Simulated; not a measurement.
```
Yb S Na
1.0
     3.97771    0.00000    0.00000
    -1.98886    3.44480    0.00000
     0.00000    0.00000   20.12308
Yb S Na
3 6 3
Direct
  0.00000 0.00000 0.00000
  0.66667 0.33333 0.33333
  0.33333 0.66667 0.66667
  0.66667 0.33333 0.07610
  0.33333 0.66667 0.40944
  0.00000 0.00000 0.74277
  0.00000 0.00000 0.25723
  0.66667 0.33333 0.59056
  0.33333 0.66667 0.92390
  0.33333 0.66667 0.16667
  0.00000 0.00000 0.50000
  0.66667 0.33333 0.83333
```

Space group R-3m; no Hubbard U on the f states and no spin–orbit coupling; spin-polarised.

These are results of Kohn-Sham DFT of a periodic cell, PBE, built-in PAW, not measurements.

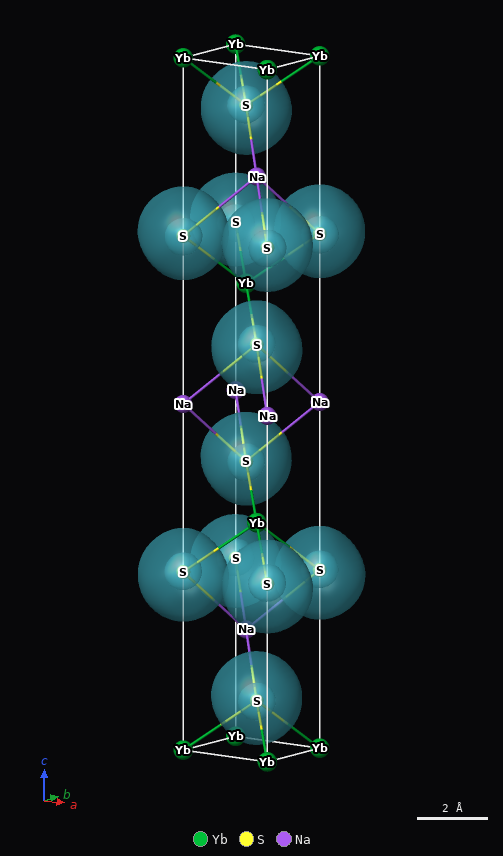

NaYbS$_{2}$. Isosurface of the ELF at 0.7 (cyan), seen slightly off an axis. Core shells and regions of very low density are left out. Sticks mark near contacts.

In a PAW calculation such maps are meaningful between the atoms, not at the nuclei.

Question: Where are the electrons localised?

Answer: The ELF exceeds this value in six regions wrapped around S (the valence shell of each), counted in one cell of 12 atoms. Any copies at cell faces, edges or corners count once.

Values along the shortest contacts:
Yb–S (2.76 Å): the ELF peaks at about 0.85 in the valence shell of S, 0.8 Å from its nucleus, and is about 0.25 at the midpoint; no localised pair shows between them. Na–S (2.93 Å): the ELF peaks at about 0.85 in the valence shell of S, 0.9 Å from its nucleus, and is about 0.45 at the midpoint.

Timing: a run of the PBE single point behind this (4 atoms in its input) took 43 s of wall time on one thread of Intel Xeon at 2.3 GHz, with a peak memory of 0.59 GiB. Launch command: `dft run input.yaml --threads 1 --pin off --max-ram 3584MiB --backend cpu --events-out ev --progress --plain --runs-dir out`. The host was shared, and the program was a development build.
